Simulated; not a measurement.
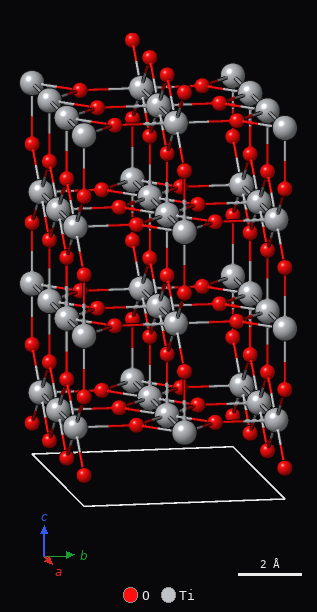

Reference structure: a (1 1 0) slab of TiO$_{2}$ as cut from the relaxed bulk. Style: ball-and-stick. Shown: the 3 × 1 repeat of the cell, outlined in the plane, without the vacuum, slightly off an axis.

Level of theory: DFT PBEsol, scalar-relativistic, plane waves, PAW. Set-up: plane-wave cutoff 420 eV; occupations gaussian; no spin polarisation. The k-mesh is chosen for each cell (6×6×10, 9×4×1). Smearing widths differ between the runs.

Now this is done to it. The atoms of the slab are relaxed at the bulk's in-plane cell.

The input:
```yaml
crystal:
  lattice:
    - [2.9389940238, 0.0, 0.0]
    - [0.0, 6.4930046438, 0.0]
    - [0.0, 0.0, 27.279067251]
  atoms:
    - { symbol: O, position: [0.0, 0.0, 0.2749360867] }
    - { symbol: Ti, position: [0.0, 0.5, 0.3214838712] }
    - { symbol: Ti, position: [0.5, 0.0, 0.3214838712] }
    - { symbol: O, position: [0.5, 0.3044387441, 0.3214838712] }
    - { symbol: O, position: [0.5, 0.6955612559, 0.3214838712] }
    - { symbol: O, position: [0.0, 0.0, 0.3680316557] }
    - { symbol: O, position: [0.0, 0.5, 0.3939468393] }
    - { symbol: Ti, position: [0.0, 0.0, 0.4404946237] }
    - { symbol: Ti, position: [0.5, 0.5, 0.4404946237] }
    - { symbol: O, position: [0.5, 0.8044387441, 0.4404946237] }
    - { symbol: O, position: [0.5, 0.1955612559, 0.4404946237] }
    - { symbol: O, position: [0.0, 0.5, 0.4870424082] }
    - { symbol: O, position: [0.0, 0.0, 0.5129575918] }
    - { symbol: Ti, position: [0.0, 0.5, 0.5595053763] }
    - { symbol: Ti, position: [0.5, 0.0, 0.5595053763] }
    - { symbol: O, position: [0.5, 0.3044387441, 0.5595053763] }
    - { symbol: O, position: [0.5, 0.6955612559, 0.5595053763] }
    - { symbol: O, position: [0.0, 0.0, 0.6060531607] }
    - { symbol: O, position: [0.0, 0.5, 0.6319683443] }
    - { symbol: Ti, position: [0.0, 0.0, 0.6785161288] }
    - { symbol: Ti, position: [0.5, 0.5, 0.6785161288] }
    - { symbol: O, position: [0.5, 0.8044387441, 0.6785161288] }
    - { symbol: O, position: [0.5, 0.1955612559, 0.6785161288] }
    - { symbol: O, position: [0.0, 0.5, 0.7250639133] }
basis:
  ecutwfc: 420
kpoints:
  mp_grid: { grid: [9, 4, 1] }
hamiltonian:
  xc: pbesol
scf:
  occupations: { method: gaussian, width: 0.05 }
output:
  forces: true
  eigenvalues: true
relax:
  adjacent_minimum: "off"
  f_tol: 0.02
  max_steps: 60
efield:
  axis: 3
  dipole_correction: true
  ramp_width: 0.04
```

Launched with:
```bash
dft run input.yaml --threads 2 --pin off --max-ram 5120MiB --backend cpu --events-out ev --progress --plain --runs-dir out
```

**What is the effect?**

The surface energy (mean of the two faces) falls from 1.52 to 0.53 J/m². The top spacing, between the O and Ti2O2 planes, goes from 1.27 to 1.25 Å (−1.6 %), the bottom one (O to Ti2O2) from 1.27 to 1.25 Å (−1.6 %). The cell doesn't change. The largest moves relative to the layer's centre, 0.32 Å, are those of Ti3 and Ti21. Ti3 goes along the normal (−c). Largest moves by element: Ti 0.32 Å, O 0.19 Å. Among the bonded contacts that change: O–Ti 1.977 → 1.787 to 2.239 Å, O–Ti 1.942 → 1.813 to 2.092 Å.

The changed structure in the same view:

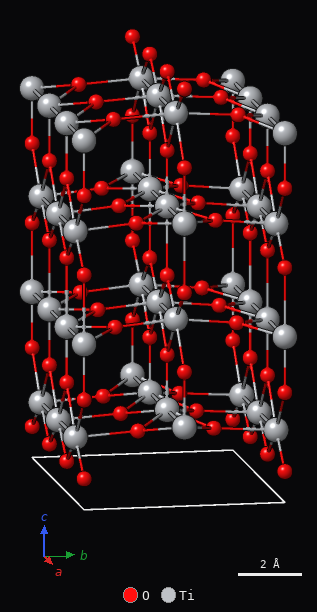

Wall times, where recorded: PBEsol single point (2 runs, 6 to 24 atoms), 10 s to 1.7 min each; PBEsol relaxation (24 atoms), 8.6 min. They ran on 2 threads of Intel Xeon Platinum 8259CL (Skylake/Cascade Lake). The times give a sense of scale, and aren't a controlled comparison. The hosts were shared, so the times are rough. The program was a development build.
